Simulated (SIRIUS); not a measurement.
# TaN (P-6m2) in SIRIUS: equation of state, part 2 of 2

SIRIUS 7.10.0.

## (7) Single point, PBEsol, 11.42 Å³/atom (volume scaled by 1.06)

sirius.json reads:

```json
{
  "control": {
    "processing_unit": "cpu",
    "verbosity": 2,
    "num_bands_to_print": 16,
    "print_forces": true,
    "print_stress": true
  },
  "parameters": {
    "electronic_structure_method": "pseudopotential",
    "xc_functionals": ["XC_GGA_X_PBE_SOL", "XC_GGA_C_PBE_SOL"],
    "gk_cutoff": 9.2,
    "pw_cutoff": 18.4,
    "ngridk": [10, 10, 9],
    "shiftk": [0, 0, 0],
    "smearing": "fermi_dirac",
    "smearing_width": 0.0018374661,
    "num_bands": 16,
    "num_mag_dims": 0,
    "num_dft_iter": 100,
    "energy_tol": 1e-08,
    "density_tol": 1e-06
  },
  "iterative_solver": {
    "type": "davidson",
    "min_tolerance": 1e-09,
    "tolerance_scale": [0.1, 0.25]
  },
  "mixer": {
    "type": "anderson",
    "beta": 0.7,
    "max_history": 8
  },
  "settings": {
    "tol_ne": 1e-10,
    "pseudo_grid_cutoff": 6.5
  },
  "unit_cell": {
    "lattice_vectors": [
      [5.660906045421, 0.0, 0.0],
      [-2.830453022616, 4.90248844366, 0.0],
      [0.0, 0.0, 5.554932650981]
    ],
    "atom_coordinate_units": "lattice",
    "atom_types": ["Ta", "N"],
    "atom_files": {
      "N": "N.json",
      "Ta": "Ta.json"
    },
    "atoms": {
      "Ta": [
        [0.0, 0.0, 0.5]
      ],
      "N": [
        [0.6666666667, 0.3333333333, 0.0]
      ]
    }
  }
}
```

Potentials or basis: PseudoDojo 0.4.1 PBEsol standard (scalar relativistic).

Run with:

```
upf_to_json N.upf
upf_to_json Ta.upf
OMP_NUM_THREADS=1 sirius.scf --input=sirius.json --output=out.json --task=0
```

What it wrote:

```text
[info] SIRIUS version : 7.10.0
[info] number of MPI ranks           : 1
[info] MPI grid                      : 1 1
[info] maximum number of OMP threads : 1
[fft] FFT context for density and potential
[fft] =====================================
[fft]   comm size                             : 1
[fft]   plane wave cutoff                     : 18.4
[fft]   grid size                             : 36 36 36   total : 46656
[fft]   grid limits                           : -17 18   -17 18   -17 18
[fft]   number of G-vectors within the cutoff : 8111
[fft]   local number of G-vectors             : 8111
[fft]   number of G-shells                    : 865
[fft] FFT context for coarse grid
[fft] =====================================
[fft]   comm size                             : 1
[fft]   plane wave cutoff                     : 18.4
[fft]   grid size                             : 36 36 36   total : 46656
[fft]   grid limits                           : -17 18   -17 18   -17 18
[fft]   number of G-vectors within the cutoff : 8111
[fft]   local number of G-vectors             : 8111
[fft]   number of G-shells                    : 865
[unit cell] lattice vectors
[unit cell]   a1 :       5.6609060454      0.0000000000      0.0000000000
[unit cell]   a2 :      -2.8304530226      4.9024884437      0.0000000000
[unit cell]   a3 :       0.0000000000      0.0000000000      5.5549326510
[unit cell] reciprocal lattice vectors
[unit cell]   b1 :       1.1099257357      0.6408159223     -0.0000000000
[... 385 lines left out ...]
[ground_state] === stress_har ===
[ground_state] -4541.004525    0.000000    0.000000
[ground_state]     0.000000-4541.004525   -0.000000
[ground_state]     0.000000   -0.000000-6410.070982
[ground_state] === stress_ewald ===
[ground_state] 39906.004014   -0.000001    0.000000
[ground_state]    -0.00000139906.004016   -0.000000
[ground_state]     0.000000   -0.00000035334.767156
[ground_state] === stress_vloc ===
[ground_state] -1654.455796    0.000000   -0.000000
[ground_state]     0.000000-1654.455796   -0.000000
[ground_state]    -0.000000   -0.000000 4271.147242
[ground_state] === stress_xc ===
[ground_state] -7817.064771    0.000000    0.000000
[ground_state]     0.000000-7817.064772   -0.000000
[ground_state]     0.000000   -0.000000-7816.774409
[ground_state] === stress_core ===
[ground_state] 15755.940641   -0.000000    0.000000
[ground_state]    -0.00000015755.940642    0.000000
[ground_state]     0.000000    0.00000015753.554024
[ground_state] === stress_nonloc ===
[ground_state] -10702.183995    0.000000    0.000000
[ground_state]     0.000000-10702.183995    0.000000
[ground_state]     0.000000    0.000000-10711.294139
[ground_state] === stress_us_nl ===
[ground_state] -10702.183995    0.000000    0.000000
[ground_state]     0.000000-10702.183995    0.000000
[ground_state]     0.000000    0.000000-10711.294139
[ground_state] === stress_total ===
[ground_state]   217.257918   -0.000000    0.000000
[ground_state]    -0.000000  217.257918   -0.000000
[ground_state]     0.000000   -0.000000  240.633624
[ground_state] ==== total Forces in Ha/bohr =====
[ground_state] atom:    0, force:      -0.0000000     -0.0000000      0.0000000
[ground_state] atom:    1, force:       0.0000000      0.0000000      0.0000000
[ground_state] ==== ultrasoft contribution from Qij =====
[ground_state] atom:    0, force:       0.0000000      0.0000000      0.0000000
[ground_state] atom:    1, force:       0.0000000      0.0000000      0.0000000
[ground_state] ==== non-local contribution from Beta-projector =====
[ground_state] atom:    0, force:       0.0000000     -0.0000000      0.0000000
[ground_state] atom:    1, force:       0.0000000      0.0000000      0.0000000
[ground_state] ==== contribution from local potential =====
[ground_state] atom:    0, force:      -0.0000000      0.0000000      0.0000000
[ground_state] atom:    1, force:       0.0000000     -0.0000000      0.0000000
[ground_state] ==== contribution from core density =====
[ground_state] atom:    0, force:       0.0000000     -0.0000000      0.0000000
[ground_state] atom:    1, force:       0.0000000      0.0000000      0.0000000
[ground_state] ==== Ewald forces from ions =====
[ground_state] atom:    0, force:       0.0000000      0.0000000      0.0000000
[ground_state] atom:    1, force:       0.0000000      0.0000000      0.0000000
[~DFT_ground_state] local op. applied: 31283
[~DFT_ground_state] evp. work count: 7972.43
[~DFT_ground_state] number of iterative solver steps: 2397
```

Run time: 53 s. Hardware: 1 thread of Arm Neoverse V1, shared host; peak memory 0.39 GiB.

What came out:

| Quantity | Value |
| --- | --- |
| Free energy | -2054.7898 eV |
| Pressure | -22.5 GPa |
| Band gap on the k mesh | none (metal or under the smearing width) |

## (8) Equation of state, PBEsol

Potentials or basis: PseudoDojo 0.4.1 PBEsol standard (scalar relativistic).

This step only gathers the single runs of the series.

What came out:

```
Equilibrium volume                        : 10.62 Å³/atom
Bulk modulus at fixed shape and positions : 361 GPa
Pressure derivative of the bulk modulus   : 4.3
```

Energy against volume, from the lowest point:
```
volume (Å³/atom)  energy (meV/atom)
          10.129              27.31
          10.345               7.99
          10.560               0.00
          10.776               2.17
          10.991              13.47
          11.207              32.96
          11.422              59.80
```

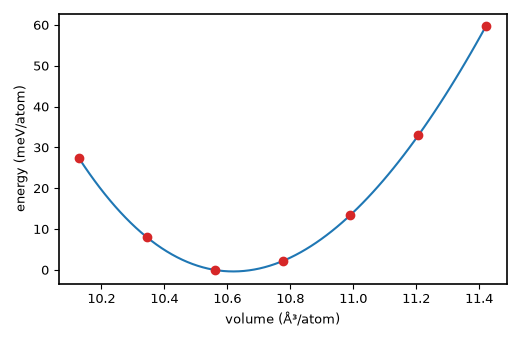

Energy against volume with the fitted curve.

Caveat: the cell was scaled at fixed shape and fractional positions, which overstates the stiffness of a crystal with free parameters, most of all of layers and chains. Spin-orbit coupling is left out, which matters for the levels of Ta.
